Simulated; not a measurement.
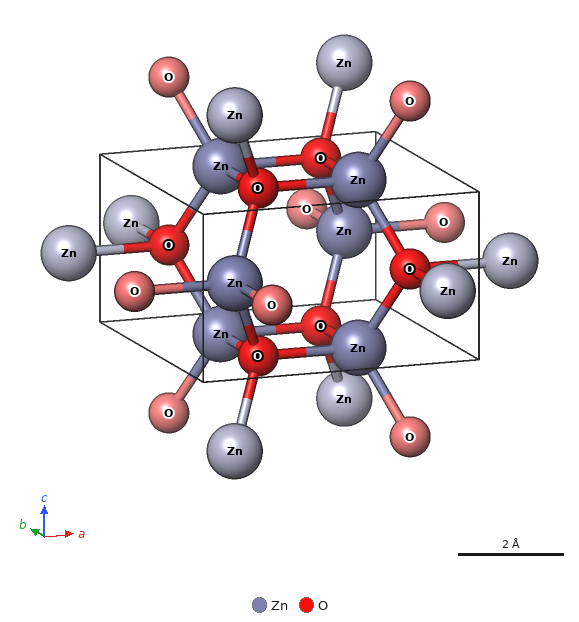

**Figure 1.** The structure (ball-and-stick view of the cell of the calculation, seen slightly off an axis; neighbours outside the cell are drawn fainter). An atom can appear more than once, as a periodic image.

Phonon calculation, with input and output: ZnO (part 1 of 2)

- system: ZnO (8 atoms in the cell)
- method: DFT PBE, scalar-relativistic, plane waves, PAW, no spin polarisation

The structure comes from a database or a generator, so it may or may not be a known phase.

### Log
```
Warning: phonons: the dynamical matrix that this run interpolates holds no multipole term above the dipole-dipole one, and a site of this crystal is no centre of inversion, so its interpolated transverse optical and acoustic branches and sound speeds can stay off near Gamma, and the density of states and the thermodynamics with them. What a run solves at a wave vector of phonons.qpoints, Gamma apart, where the deck admits one, is free of this, and under fd what a larger phonons.supercell samples
Engine: dft, aarch64-unknown-linux-gnu
Pseudopotentials: kind: paw
Pseudopotential: Zn, paw, valence charge 12, recommended cutoff 420 eV (normal), Zn.paw
Pseudopotential: O, paw, valence charge 6, recommended cutoff 420 eV (normal), O.paw
Functional definition: PBE
  parameter kappa = 0.804
  parameter beta = 0.06672455060314922
  exchange = pbe_x(kappa = kappa, mu = beta*pi^2/3)
  correlation = pbe_c(beta = beta)
Crystal: 8 atoms, lattice volume = 103.153 Å³
Basis set: ecut = 420 eV, 2031 PW (Γ), exchange–correlation on 80×80×48 points (8 copies of the dense FFT grid, shifted against one another)
Bands: 44, of which v1, the nominal top of the filled ones, is band 36 counted from 1 (35 counted from 0)
Symmetry: 16 space group operations
k-points: 148 of 288 (irreducible under 1 space group operation, time reversal used)
Non-local potential: Zn, projectors of the file, l = 0: 2, l = 1: 2, l = 2: 3, l = 3: 1
Non-local potential: O, projectors of the file, l = 0: 2, l = 1: 2, l = 2: 1
PAW form: soft (Blöchl's): semilocal exchange-correlation on the pseudo side does not see the compensation charge
PAW one-centre angular grid: Zn, 590 points (default); XC on 64 Gauss nodes
PAW one-centre angular grid: O, 110 points (default); XC on 64 Gauss nodes
Initial density: superposition of atomic densities (neutral atoms: chi_scale 0, normalization atom), corrected by the library's trained network
Initial wavefunctions: pseudopotential atomic-orbital guess
Functional: x = pbe(κ = 0.804, μ = 0.2195149727645171), c = pbe(β = 0.06672455060314922)
SCF iter   1: F=—  HF=-15547.202637 eV  |F-HF|=—  |Δ(HF+E_count)|=         —  Δρ=1.40e-3  dr2=1.13e-3  ethr=1.77e-3  ⟨swp⟩=5.0  Hψ=21102  notcnv=0  defer=856
preconditioner: auto → Resta (q_TF=auto, 2.570 Å⁻¹)  ε∞=7.3  [insulator: Δε(μ)=0.763 eV  Ē_g=12.357 eV  n_scr=38 (ndim 8)  ℏωp=31.0 eV  f_vac=0.077  ε∞_Penn≈7.3]
SCF iter   2: F=—  HF=-15547.205032 eV  |F-HF|=—  |Δ(HF+E_count)|=   2.40e-3  Δρ=5.64e-4  dr2=1.35e-4  ethr=1.57e-6  ⟨swp⟩=2.3  Hψ=13366  notcnv=0  defer=885
SCF iter   3: F=—  HF=-15547.205116 eV  |F-HF|=—  |Δ(HF+E_count)|=   8.41e-5  Δρ=3.90e-4  dr2=1.13e-4  ethr=1.87e-7  ⟨swp⟩=2.0  Hψ=10852  notcnv=0  defer=774
SCF iter   4: F=—  HF=-15547.205171 eV  |F-HF|=—  |Δ(HF+E_count)|=   5.46e-5  Δρ=1.69e-4  dr2=2.34e-5  ethr=1.57e-7  ⟨swp⟩=2.0  Hψ=10650  notcnv=0  defer=469
SCF iter   5: F=—  HF=-15547.205186 eV  |F-HF|=—  |Δ(HF+E_count)|=   1.51e-5  Δρ=5.17e-5  dr2=2.49e-6  ethr=3.25e-8  ⟨swp⟩=2.0  Hψ=10839  notcnv=0  defer=398
SCF iter   6: F=—  HF=-15547.205187 eV  |F-HF|=—  |Δ(HF+E_count)|=   1.11e-6  Δρ=2.72e-5  dr2=5.84e-7  ethr=3.45e-9  ⟨swp⟩=2.1  Hψ=11365  notcnv=0  defer=396
SCF iter   7: F=—  HF=-15547.205187 eV  |F-HF|=—  |Δ(HF+E_count)|=   1.74e-7  Δρ=7.61e-6  dr2=5.85e-8  ethr=8.11e-10  ⟨swp⟩=2.1  Hψ=10542  notcnv=0  defer=396
SCF iter   8: F=—  HF=-15547.205187 eV  |F-HF|=—  |Δ(HF+E_count)|=   2.70e-8  Δρ=1.00e-6  dr2=1.78e-9  ethr=8.12e-11  ⟨swp⟩=2.0  Hψ=10819  notcnv=0  defer=396
SCF iter   9: F=—  HF=-15547.205187 eV  |F-HF|=—  |Δ(HF+E_count)|=   2.21e-9  Δρ=3.23e-7  dr2=1.86e-10  ethr=2.47e-12  ⟨swp⟩=2.0  Hψ=11101  notcnv=0  defer=396
SCF iter  10: F=-15547.205187 eV  HF=-15547.205187 eV  |F-HF|=1.27e-11  |Δ(HF+E_count)|=  1.16e-10  Δρ=7.40e-8  dr2=1.15e-11  ethr=1.00e-12  ⟨swp⟩=11.2  Hψ=37180  notcnv=0
SCF 1 converged in 10 iterations: F = -15547.205187 eV  dr2 = 1.15e-11
  greatest PAW one-centre occupation: 0.987 electrons in one spin orbital (limit 2), on the Zn atom at site 1 (counted from 0), in its partial waves of l = 2
```

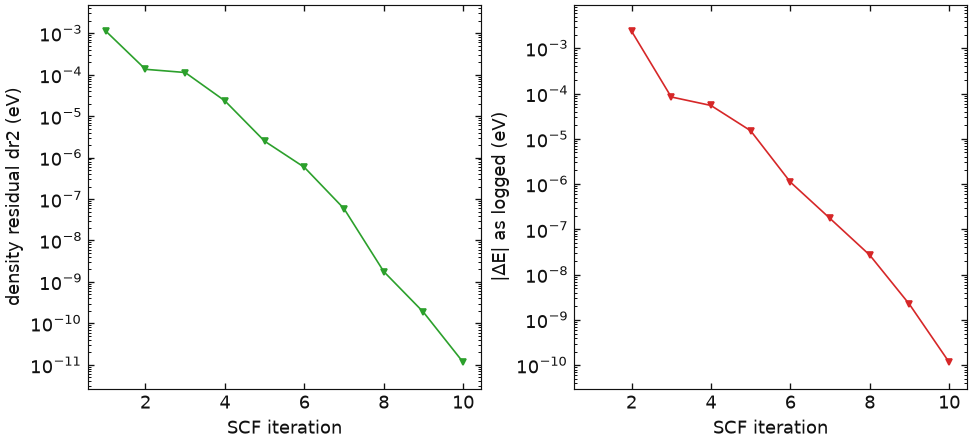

**Figure 2.** Convergence of the self-consistent field: density residual dr2 and size of the energy change against the SCF iteration. The residual falls at every step.

```
DFPT response loops at Γ: preconditioner auto → Resta (q_TF=auto, 2.570 Å⁻¹)  ε∞=8.9 (no band partly filled); β = 1.00, the filter's whole step (`scf.mixing.beta` (0.50) is not read by the response loops at its default; to damp them type it under 1.00, their step now; it binds the ground state too); Broyden in place of MSR1
the run's response loops start from zero, take more passes and end by a threshold: the memory limit or budget leaves too little room for the subspace of the ground state's own states beside the solves, or none could be made (phonons.method)
WARN: field response: the 6×6×8 k-mesh looks too coarse for the field response at k = (0.0000, 0.0000, 0.0000), direct gap 0.759 eV: take ε∞, Z* and everything formed from them as unconverged in the mesh. The response there varies over an interband length of 2.85 Å as this mesh's differences read it, which a coarse mesh reads short; the mesh's real-space period, 26.2 Å, is under 14 times that, 39.9 Å: for the points inside a basis there was no room: the run's memory limit does not hold the making of the basis; else type a denser kpoints.mp_grid, and compare
NSCF: frozen V_eff on 50 k-points
NSCF: frozen V_eff on 100 k-points
NSCF: frozen V_eff on 200 k-points
DFPT response loops at q = (0, 0, -0.5) (fractional): mixed as the last ones told, above
SCF converged after 10 iterations
Free energy (F): -15547.205187 eV
Harris-Foulkes:  -15547.205187 eV  (|F-HF|=1.27e-11)
Internal energy: -15547.205187 eV  (E = F + TS)
E sigma→0 (E₀):  -15547.205187 eV
Fermi energy:    6.235126 eV
--- Per-component energies (eV) ---
  E_band       = 64.058059
  E_kinetic    = 1219.877918
  E_local      = -8445.670656  (includes V_loc(G=0)·N_el)
  E_nonlocal   = 2670.387379
  E_hartree    = 3478.358890
  E_xc         = -838.405748
  E_vxc        = -577.605974  (∫ρ·V_xc dr)
  E_paw        = -7961.223146  (= ΣΔE_a)
  E_vpaw       = -1759.656754  (= ΣTr[D̂ρ^β])
  E_aug_tail   = 0.008259  (compensation charges beyond the density's cutoff)
  E_ewald      = -5670.538084
  E_smearing   = -0.000000  (= −TS)
  E_closure    = -0.000000  (closes the sum)
  Σ components = -15547.205187   (vs F -15547.205187, Δ=0.00e0)
--- Band table (eV; the first three rows and the last of 148) ---
  k-point 0: bands = ["-11.5870", "-10.9280", "-10.9280", "-10.8512", "0.1562", "0.3249", "0.4445", "0.6799", "0.6799", "0.8571", "0.8571", "0.9233", "1.2767", "1.4107", "1.4107", "1.5178", "1.5777", "1.6280", "1.6760", "1.8514", "1.8514", "1.9052", "2.0433", "2.0433", "2.1934", "2.6180", "2.8905", "2.8905", "4.0369", "5.0412", "5.4224", "5.4224", "5.8001", "6.0500", "6.0500", "6.2351", "6.9938", "11.3671", "11.3671", "13.1705", "13.4832", "14.6126", "14.8127", "16.3416"]
  k-point 1: bands = ["-11.5293", "-10.8987", "-10.8987", "-10.8474", "0.3030", "0.3254", "0.4504", "0.7414", "0.7414", "0.8467", "0.8467", "0.9433", "1.3130", "1.4284", "1.4284", "1.4936", "1.5473", "1.5705", "1.6530", "1.7929", "1.8461", "1.8461", "2.0485", "2.0485", "2.5575", "2.6052", "2.9193", "2.9193", "3.6268", "4.8722", "5.1018", "5.1018", "5.5497", "5.7323", "5.9555", "5.9555", "7.8286", "11.7863", "11.7863", "13.5102", "13.6803", "14.4995", "14.6842", "16.3244"]
  k-point 2: bands = ["-11.3757", "-10.8496", "-10.8267", "-10.8267", "0.2410", "0.6204", "0.6490", "0.7837", "0.7837", "0.9261", "0.9261", "0.9922", "1.2833", "1.4053", "1.5238", "1.5238", "1.5973", "1.6036", "1.6140", "1.7260", "1.8432", "1.8432", "2.0320", "2.0320", "2.5087", "2.8619", "2.9186", "2.9186", "3.1684", "4.2524", "4.5336", "4.5336", "4.8373", "5.5136", "5.6774", "5.6774", "9.0786", "12.7344", "12.7344", "13.6150", "14.1113", "14.3366", "14.4969", "16.1638"]
  k-point 147: bands = ["-10.9700", "-10.9700", "-10.7395", "-10.7395", "0.3412", "0.3412", "0.4633", "0.4633", "0.9466", "0.9466", "1.0498", "1.0498", "1.1030", "1.1030", "1.1666", "1.1666", "1.8582", "1.8582", "1.8964", "1.8964", "1.9658", "1.9658", "2.0816", "2.0816", "2.4050", "2.4050", "2.7458", "2.7458", "4.1862", "4.1862", "4.8884", "4.8884", "4.9257", "4.9257", "4.9760", "4.9760", "11.7930", "11.7930", "12.0709", "12.0709", "13.9534", "13.9534", "14.6241", "14.6241"]
--- Phonons (Γ-DFPT): 4 representative perturbations + reference, on 148 of 288 k-points (Σ response iterations 37) ---
  k mesh reduced under 1 symmetry operation, with k and −k counted as one. Each operation leaves every solved perturbation unchanged. A smaller set is not considered because the run solves the response to a homogeneous field
  ASR residual: 1.556e-5 → 0.000e0 eV/Å²; symmetrization residual: 1.801e-6 eV/Å²
  ASR residual per site (eV/Å²): 9.56e-6 9.56e-6 9.56e-6 9.56e-6 1.56e-5 1.56e-5 1.56e-5 1.56e-5
  Γ frequencies (cm⁻¹): 0.00 0.00 0.00 53.08 82.45 82.45 127.47 153.28 156.76 204.47 204.47 262.31 275.71 335.32 335.32 410.06 411.29 436.25 436.25 460.70 461.36 461.36 480.89 550.37
  ε∞ (high-frequency dielectric tensor):
        4.778468     0.000000     0.000000
        0.000000     4.778468     0.000000
        0.000000     0.000000     5.002480
  ε⁰ (static dielectric tensor: ions relaxed, cell fixed):
       10.553365     0.000000     0.000000
        0.000000    10.553365    -0.000000
        0.000000    -0.000000     9.228911
  ε⁰ − ε∞ (ionic part):
        5.774897     0.000000     0.000000
        0.000000     5.774897    -0.000000
        0.000000    -0.000000     4.226430
  softest optical mode at Γ: 53.08 cm⁻¹; the repairs (sum rule, projections) moved no ω² at Γ by more than (1.02 cm⁻¹)²
  Born effective charges Z* (e; rows j = field, columns β = displacement):
    site 0:
         2.07674    0.25278    0.00000
         0.25278    2.07674    0.00000
         0.00000    0.00000    2.19457
    site 1:
         2.07674    0.25278    0.00000
         0.25278    2.07674    0.00000
         0.00000    0.00000    2.19457
    site 2:
         2.07674   -0.25278    0.00000
        -0.25278    2.07674    0.00000
         0.00000    0.00000    2.19457
    site 3:
         2.07674   -0.25278    0.00000
        -0.25278    2.07674    0.00000
         0.00000    0.00000    2.19457
    site 4:
        -2.07674    0.30059    0.00000
         0.30059   -2.07674    0.00000
         0.00000    0.00000   -2.19457
    site 5:
        -2.07674    0.30059    0.00000
         0.30059   -2.07674    0.00000
         0.00000    0.00000   -2.19457
    site 6:
        -2.07674   -0.30059    0.00000
        -0.30059   -2.07674    0.00000
         0.00000    0.00000   -2.19457
    site 7:
        -2.07674   -0.30059    0.00000
        -0.30059   -2.07674    0.00000
         0.00000    0.00000   -2.19457
  Z* charge neutrality: 6.381e-5 e pre-enforcement
```

Cost: the PBE phonon run behind this took 34 min on one thread of Arm Neoverse V1, with a peak memory of 2.3 GiB. The command was `dft run input.yaml --threads 1 --pin off --max-ram 2560MiB --backend cpu --events-out ev --progress --plain --runs-dir out`. The host was shared, and the program was a development build.
